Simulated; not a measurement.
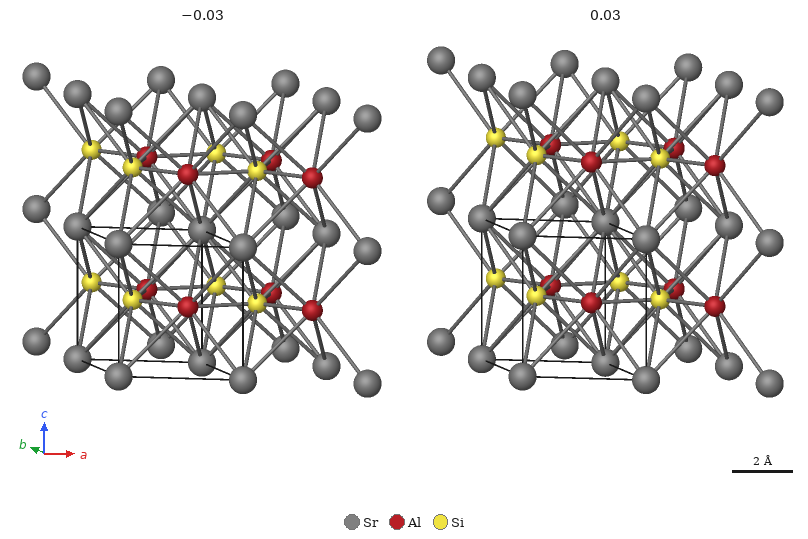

Solid SrAlSi (set up in P-6m2), under uniaxial strain along c (a, b relaxed, atoms fixed by symmetry), with energies (extrapolated to zero smearing) counted from the relaxed crystal, which is the row at zero. The picture shows the first and the last member. Style: ball-and-stick. Shown: the cell of the calculation, repeated 2 × 2 × 2 with one cell outlined, slightly off an axis.

Computed with an electronic-structure code: DFT PBEsol, scalar-relativistic, plane waves, PAW. (plane-wave cutoff 420 eV; k-point mesh 12 × 12 × 10; occupations gaussian; smearing width 0.1 eV; no spin polarisation; force threshold 0.008 eV/Å)

```
strain  energy (meV/atom)  a (Å)  c (Å)
 −0.03               4.60  4.259  4.497
 −0.02               1.98  4.255  4.543
 −0.01               0.46  4.249  4.590
   0.0               0.00  4.242  4.636
  0.01               0.51  4.237  4.682
  0.02                  ?      ?      ?
  0.03               4.31  4.228  4.775
```

**One row is withheld. What does the calculation give there?**

A parabola through three neighbouring rows (0.0, 0.01, 0.03) gives, with Lagrange weights, (−0.3333)(0.00) + (1.0000)(0.51) + (0.3333)(4.31) = 1.95 meV/atom. The calculation gives 1.96 meV/atom (a = 4.233 Å, c = 4.729 Å). The estimate is 0.01 meV/atom too low. From the first member to the last: Si–Sr 3.332 → 3.414 Å, Al–Sr 3.332 → 3.414 Å, Al–Si 2.459 → 2.441 Å.

The whole series:

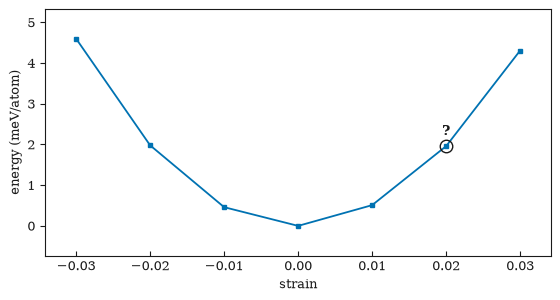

Wall time of the runs with 3 atoms in the input, where recorded: PBEsol single point, 9.7 s; PBEsol cell relaxation (6 runs), 81 s to 1.7 min each. They ran on one thread (processor not recorded). Each time covers all that its run computed. The program was a development build.
